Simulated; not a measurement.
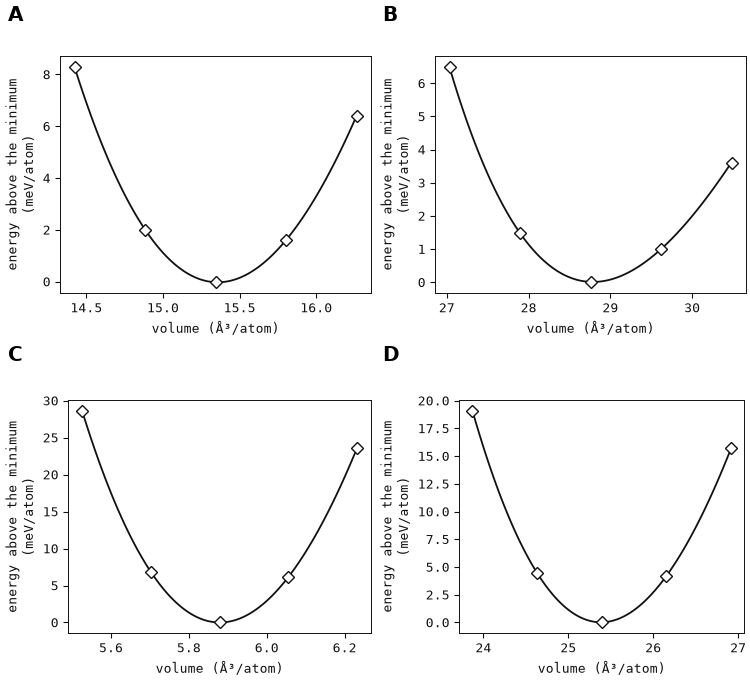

Each panel shows the energy above the minimum against volume for one of these solids: BN, F-43m (No. 216); CdS, F-43m (No. 216); Li₂S, Fm-3m (No. 225); TiTe₂, P-3m1 (No. 164).

Computed with an electronic-structure code: third-order Birch-Murnaghan fit to density functional energies at scaled volumes of the given relaxed cell, shape and atoms relaxed at each volume (as far as symmetry leaves them free); energies count from the fitted minimum; plane waves with PAW datasets, Γ-centred k mesh. Level: r2SCAN, no spin polarisation.

### Match the panels to the solids.

A is Li₂S (energy above the minimum from 0.0 meV/atom to 8.3 meV/atom, V0 15.36 Å³/atom, B0 42.3 GPa); B is TiTe₂ (energy above the minimum from 0.0 meV/atom to 6.5 meV/atom, V0 28.79 Å³/atom, B0 14.9 GPa); C is BN (energy above the minimum from 0.0 meV/atom to 28.6 meV/atom, V0 5.879 Å³/atom, B0 392 GPa); D is CdS (energy above the minimum from 0.0 meV/atom to 19.1 meV/atom, V0 25.38 Å³/atom, B0 60.5 GPa).

For TiTe₂, limits of the calculation: pressure derivative unusual.

Time and hardware: 20 of the runs behind this (inputs of 2 to 3 atoms) took 1.7 s to 4.1 min of wall time each (median 2.9 s), on 1 to 2 threads of various AMD EPYC, Arm Neoverse and Intel Xeon processors. The hosts were shared with other jobs. The program was a development build.
